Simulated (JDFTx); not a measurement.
## Energy of BN along an even scaling of the cell

System: BN (2 atoms in the cell).
Method: Kohn-Sham DFT of a periodic cell, PBEsol, PseudoDojo-SR-PBEsol-0.4.1-standard, no spin polarisation (JDFTx 1.7.0 (patched build)).

The 7 runs differ only in the geometry, by an even scaling of the cell at fixed fractional positions. The structure derives from a Materials Project entry.

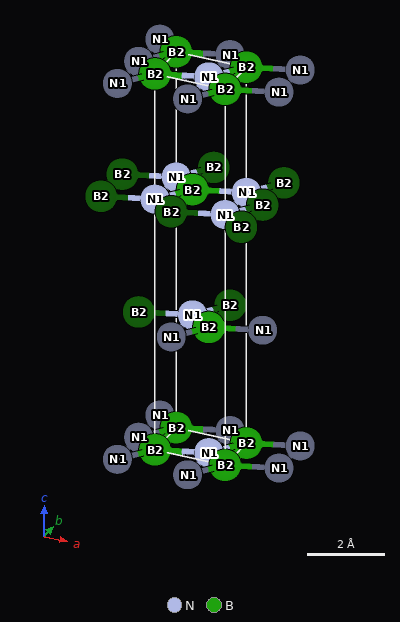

Figure 1. The structure of run 4 (ball-and-stick view of the cell 3 times as large as that of the calculation, set on its symmetry axes, seen slightly off an axis; neighbours outside the cell are drawn fainter; atoms are numbered from 1 in the order of the input). An atom can appear more than once, as a periodic image.

### Input of run 4
```
lattice \
    2.3642775188    -2.3642775188     0.0000000000 \
    1.3650162619     1.3650162619    -2.7300325238 \
    6.3739222586     6.3739222586     6.3739222586
coords-type Lattice
ion N      0.6672382000     0.6672382000     0.6672382000 1
ion B      0.0003288000     0.0003288000     0.0003288000 1

ion-species pseudo/N.upf
ion-species pseudo/B.upf
elec-cutoff 42 336
elec-ex-corr gga-PBEsol
kpoint-folding 12 12 12
elec-smearing Fermi 0.0018374661
elec-n-bands 9
electronic-SCF nIterations 100 energyDiffThreshold 1e-09
electronic-minimize nIterations 30 energyDiffThreshold 1e-7
forces-output-coords Cartesian

dump-name run.$VAR
dump End Ecomponents EigStats BandEigs Kpoints Forces Stress
```

Command:
```bash
jdftx -c 1 -i BN.in -o BN.out
```

Lattice vectors (Å) and fractional positions of run 4:
```
   1.251122    0.722335    3.372934
  -1.251122    0.722335    3.372934
   0.000000   -1.444671    3.372934
N   0.667238  0.667238  0.667238
B   0.000329  0.000329  0.000329
```

Run 5 differs from it as follows:
```diff
-    2.3642775188    -2.3642775188     0.0000000000 \
-    1.3650162619     1.3650162619    -2.7300325238 \
-    6.3739222586     6.3739222586     6.3739222586
+    2.3799354421    -2.3799354421     0.0000000000 \
+    1.3740563681     1.3740563681    -2.7481127362 \
+    6.4161348944     6.4161348944     6.4161348944
```

### Results, with one run withheld

```csv
run,volume per atom (Å³),"free energy per atom, from the lowest run given (meV)",pressure (GPa),gap on the mesh (eV)
1,8.596,31.19,17.84,4.28
2,8.779,14.35,11.75,4.25
3,8.962,4.15,6.20,4.23
4,9.145,0.00,1.13,4.21
5,9.328,?,?,?
6,9.510,7.82,−7.72,4.16
7,9.693,18.86,−11.58,4.13
```

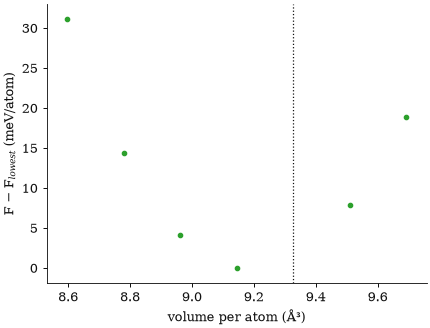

Figure 2. Free energy per atom of the runs given; the dotted line marks run 5.

Estimate the energy of run 5 from the others.

A cubic polynomial in V^(−2/3) (the Birch–Murnaghan form), fitted to the 6 runs given, misses them by at most 0.01 meV per atom. With x = V^(−2/3) − 0.22941 Å⁻², it reads F = 0.48125 + 857.03 x + 2.9426e+05 x² − 2.898e+05 x³ (meV per atom). At run 5 it gives 1.41 meV per atom, and the run itself gives 1.38. The slope of the fit gives a pressure −dF/dV of −3.50 GPa there, and the run prints −3.50 GPa. The fit has its minimum at 9.188 Å³ per atom, where V d²F/dV² gives 238 GPa. Cell shape and fractional positions are held, so this is the stiffness under even scaling; the relaxed bulk modulus wasn't computed and can be far lower in a crystal of layers, chains or molecules like this one. The gap on the mesh goes, without turning, from 4.28 eV in run 1 to 4.13 eV in run 7; run 5 has 4.18 eV. These are gaps of this functional on this mesh, which can miss the band edges; they aren't the measured gap.

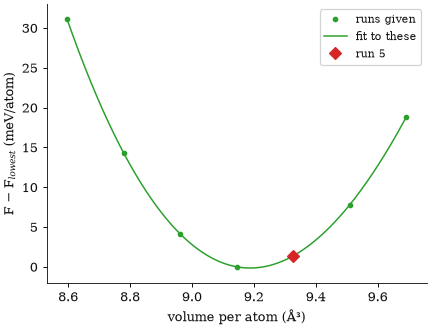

Figure 3. The fit and the withheld run.

### Some lines of the output (run 5)
```
[...]
unit cell volume = 125.891
     Etot =      -12.8927074551177387
        F =      -12.8927074551177441
	HOMO-LUMO gap: +0.153656
	Optical gap  : +0.169226 at state 38 ( [ +0.000000 +0.333333 -0.333333 ] spin 0 )
```

Cost: 7 timed runs behind this (PBEsol equation of state; inputs of 2 atoms) needed 3.1 to 7.5 min of wall time each (median 5 min), on one thread of AMD EPYC 7R43 (Zen 3). The hosts were shared with other jobs.
